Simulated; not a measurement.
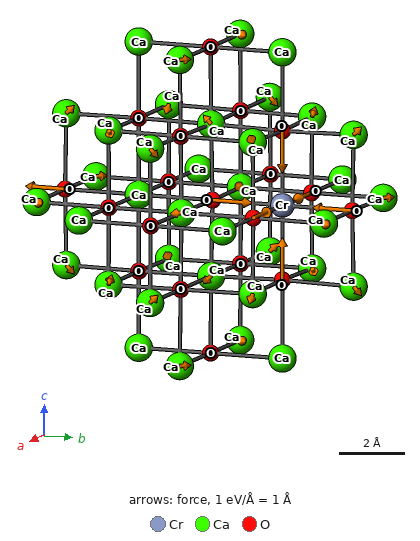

Starting geometry of a defect cell of composition Ca₁₅CrO₁₆ (cell charge +1) with the computed forces as orange arrows. The picture is a ball-and-stick view of the atoms within 5.8 Å of the atom that moves most (axes of the conventional cell (2 times the calculation's cell) (origin shifted)), seen slightly off an axis. Lengths and directions refer to the drawn axes.

Case: Cr on a Ca site (a), charge +1, atoms relaxed at the host's cell.

Theory: DFT PBE, scalar-relativistic, plane waves, PAW. Set-up: plane-wave cutoff 420 eV; k-point mesh 2 × 2 × 2; occupations gaussian; smearing width 0.01 eV; mesh shifted by (0.5, 0.5, 0.5); collinear spin; atoms relaxed in a fixed cell; force threshold 0.025 eV/Å; at most 45 steps.

### Is this structure relaxed? If not, where do the atoms go?

It isn't relaxed: the largest force vector, on O atoms, is 1.36 eV/Å. The atoms end up moving mostly along the starting forces (cosine between the two patterns 0.90). The largest moves, 0.18 Å, are those of O atoms. By element the largest moves are O 0.18 Å, Ca 0.01 Å. Cr stays in place. The lattice vectors keep their values. Near-neighbour distances that change, for instance: Ca–O 2.480 → 2.660 Å, Cr–O 2.351 → 2.170 Å, Ca–Ca 3.444 → 3.451 Å, Ca–Ca 3.388 → 3.382 Å. Among the angles between lasting bonds that change: Ca–O–Ca 177.9° → 169.5°, O–Ca–O 87.9° → 79.5°, O–Ca–O 91.5° → 95.8°. The energy falls by 0.770 eV per cell of the calculation in 3 accepted moves (4 points after the start). Largest force component: 1.4 eV/Å at the start, 0.013 eV/Å at the end. 1 step only repeated the SCF at the same geometry.

Limits of the set-up: the periodic images lie only 8.4 Å apart, so the values are limited by the cell's size; the cell is charged, on a uniform background, and energies carry no finite-size correction.

The PBE relaxation behind this (32 atoms in its input) took 49 s on 4 threads of Arm Neoverse V2, with a peak memory of 1.6 GiB. Command: `dft run input.yaml --threads 4 --pin off --max-ram 6144MiB --backend cpu --events-out ev --progress --plain --runs-dir out`. The machine was shared with other jobs. The program was a development build.
